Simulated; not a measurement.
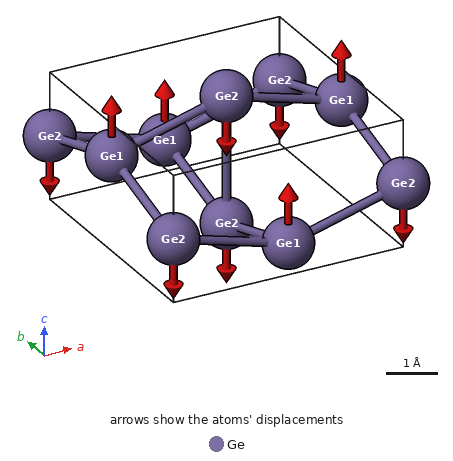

Phonons of solid Ge, space group I4₁/amd (No. 141), at the zone centre. The optical levels lie at 71, 174 (×2) cm⁻¹. One mode is drawn. Displacements are drawn as red arrows; their common scale and sign are arbitrary. Style: ball-and-stick. Shown: the conventional cell (2 times the calculation's cell), from a free direction. Lengths and directions refer to the drawn axes.

All numbers below come from DFT PBEsol, scalar-relativistic, plane waves, PAW. Settings: plane-wave cutoff 420 eV; k-point mesh 16 × 16 × 16; occupations fermi dirac; smearing width 0.15 eV; no spin polarisation.

The frequencies depend somewhat on the k-mesh and the smearing.

Question: Which of these frequencies is the drawn mode's?

Answer: The level at 71 cm⁻¹. This is the B₁g mode, the lowest optical level, Raman-active by symmetry. All motion is along c; atoms of one kind move against one another, with no net shift of their sublattice.

The PBEsol phonon run behind this needed 1.8 min on one thread of Arm Neoverse V2, with a peak memory of 1.5 GiB. Launch command: `dft run input.yaml --threads 1 --pin off --max-ram 4096MiB --backend cpu --events-out ev --progress --plain --runs-dir out`. The host was shared, so the time is rough. The program was a development build.
